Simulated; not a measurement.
# In16P15S (cell with a defect): what the fields show

Input file:

```
crystal:
  lattice:
    - [-5.9597880294, -5.9597880294, 5.9597880294]
    - [5.9597880294, -5.9597880294, -5.9597880294]
    - [5.9597880294, 5.9597880294, 5.9597880294]
  atoms:
    - { symbol: In, position: [0.25, 0.5, 0.25], spin: 0.2 }
    - { symbol: In, position: [0.0, 0.5, 0.5] }
    - { symbol: In, position: [0.5, 0.25, 0.25] }
    - { symbol: In, position: [0.25, 0.25, 0.5] }
    - { symbol: In, position: [0.0, 0.25, 0.75] }
    - { symbol: In, position: [0.75, 0.5, 0.75] }
    - { symbol: In, position: [0.5, 0.5, 0.0] }
    - { symbol: In, position: [1.0, 0.75, 0.25], spin: 0.2 }
    - { symbol: In, position: [0.75, 0.0, 0.25] }
    - { symbol: In, position: [0.5, 0.0, 0.5], spin: 0.2 }
    - { symbol: In, position: [0.25, 0.0, 0.75] }
    - { symbol: In, position: [0.0, 0.0, 0.0] }
    - { symbol: In, position: [0.75, 0.25, 0.0] }
    - { symbol: In, position: [0.75, 0.75, 0.5] }
    - { symbol: In, position: [0.5, 0.75, 0.75] }
    - { symbol: In, position: [0.25, 0.75, 0.0], spin: 0.2 }
    - { symbol: S, position: [0.25, 0.75, 0.25], spin: 0.2 }
    - { symbol: P, position: [0.0, 0.75, 0.5] }
    - { symbol: P, position: [0.5, 0.5, 0.25] }
    - { symbol: P, position: [0.25, 0.5, 0.5] }
    - { symbol: P, position: [0.0, 0.5, 0.75] }
    - { symbol: P, position: [0.75, 0.75, 0.75] }
    - { symbol: P, position: [0.5, 0.75, 0.0] }
    - { symbol: P, position: [0.0, 0.0, 0.25] }
    - { symbol: P, position: [0.75, 0.25, 0.25] }
    - { symbol: P, position: [0.5, 0.25, 0.5] }
    - { symbol: P, position: [0.25, 0.25, 0.75] }
    - { symbol: P, position: [0.0, 0.25, 0.0] }
    - { symbol: P, position: [0.75, 0.5, 0.0] }
    - { symbol: P, position: [0.75, 0.0, 0.5] }
    - { symbol: P, position: [0.5, 0.0, 0.75] }
    - { symbol: P, position: [0.25, 0.0, 0.0] }
  host:
    lattice:
      - [0.0, 2.9798940147, 2.9798940147]
      - [2.9798940147, 0.0, 2.9798940147]
      - [2.9798940147, 2.9798940147, 0.0]
    atoms:
      - { symbol: In, position: [0.0, 0.0, 0.0] }
      - { symbol: P, position: [0.25, 0.25, 0.25] }
basis:
  ecutwfc: 420
  xc_grid: 2
kpoints:
  mp_grid: { grid: [2, 2, 2], shift: [0.5, 0.5, 0.5] }
hamiltonian:
  xc: pbe
scf:
  occupations: { method: gaussian, width: 0.02 }
output:
  forces: true
  stress: false
  eigenvalues: true
  populations: true
  charged_corrections:
    defect_position: [0.25, 0.75, 0.25]
    epsilon: [[15.0794, 0.0, 0.0], [0.0, 15.0794, 0.0], [0.0, 0.0, 15.0794]]
  write_density: true
  write_potential: true
  elf: true
  volumetric_format: npy
magnetization:
  spin_polarized: true
relax:
  adjacent_minimum: "off"
  f_tol: 0.025
  max_steps: 45
```

Launched as:

```sh
dft run input.yaml --threads 4 --pin off --max-ram 6144MiB --backend cpu --events-out ev --progress --plain --runs-dir out
```

The fields are those of the relaxed geometry.

The program warned that a starting moment wasn't kept; spin-polarised, but the moments vanished.

These are results of DFT PBE, scalar-relativistic, plane waves, PAW, not measurements.

Core electrons are frozen (PAW), and the valence fields are smoothed inside the atomic spheres.

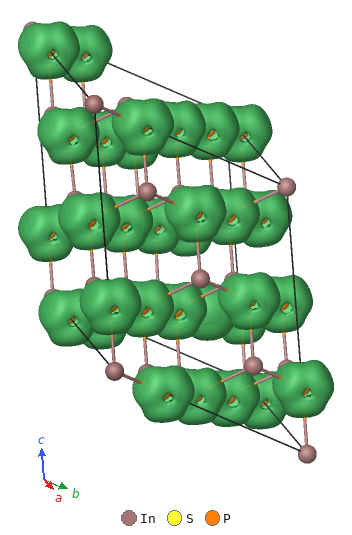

Figure 1. Isosurface of the electron localisation function at 0.75 (green), seen slightly off an axis. Only the valence region is drawn (cores and ρ < 0.01 e/Å³ removed). Sticks mark near contacts.

**Describe the localisation domains.**

The ELF exceeds this value in 15 regions wrapped around P (the valence shell of each) and one region wrapped around S (its valence shell), counted in one cell of 32 atoms. Regions shared between cells count once. Along the contacts the grid gives the following. In–P (2.57 Å): the ELF peaks at about 0.90 in the valence shell of P, 0.9 Å from its nucleus, and is about 0.55 at the midpoint. In–S (2.66 Å): the ELF peaks at about 0.90 in the valence shell of S, 0.8 Å from its nucleus, and is about 0.40 at the midpoint.

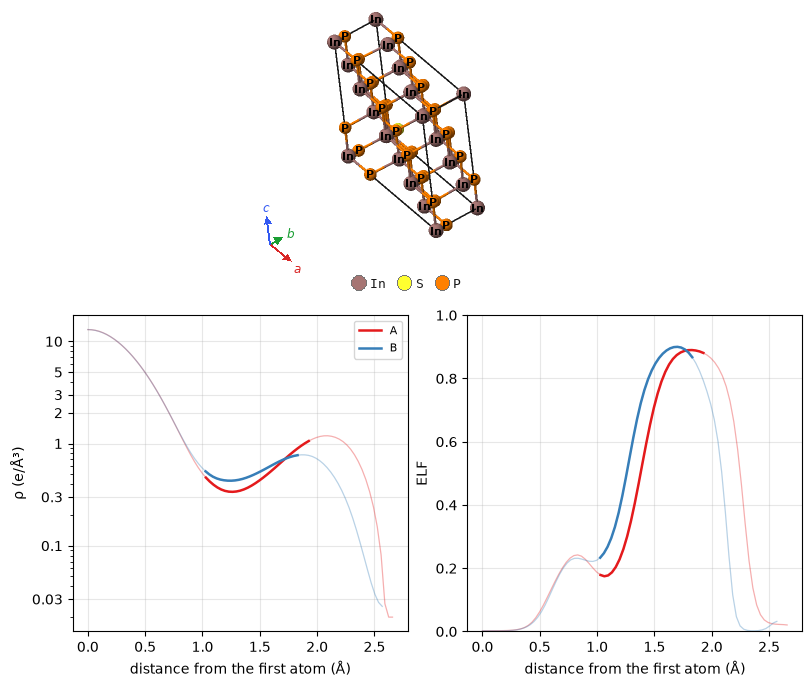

Figure 2. Valence pseudo-density and ELF along straight lines between neighbouring atoms. Thin, pale parts lie inside the atomic spheres. The structure is drawn too.

**Which curve belongs to which contact (In–P and In–S)? The first atom named is at distance zero.**

Curve A: In–S (2.66 Å): ρ at the midpoint is about 0.35 e/Å³; the ELF peaks at about 0.90 in the valence shell of S, 0.8 Å from its nucleus, and is about 0.40 at the midpoint. Curve B: In–P (2.57 Å): ρ is about 0.44 e/Å³ halfway; the ELF peaks at about 0.90 in the valence shell of P, 0.9 Å from its nucleus, and is about 0.55 at the midpoint.

**Metal or insulator at this level of theory?**

It has no gap at the Fermi level at this level of theory.

Timing: the PBE relaxation behind this (32 atoms in its input) took 64 s of wall time on 4 threads of Intel Xeon 6975P-C (Granite Rapids), with a peak memory of 3 GiB. The machine was shared with other jobs. The program was a development build.
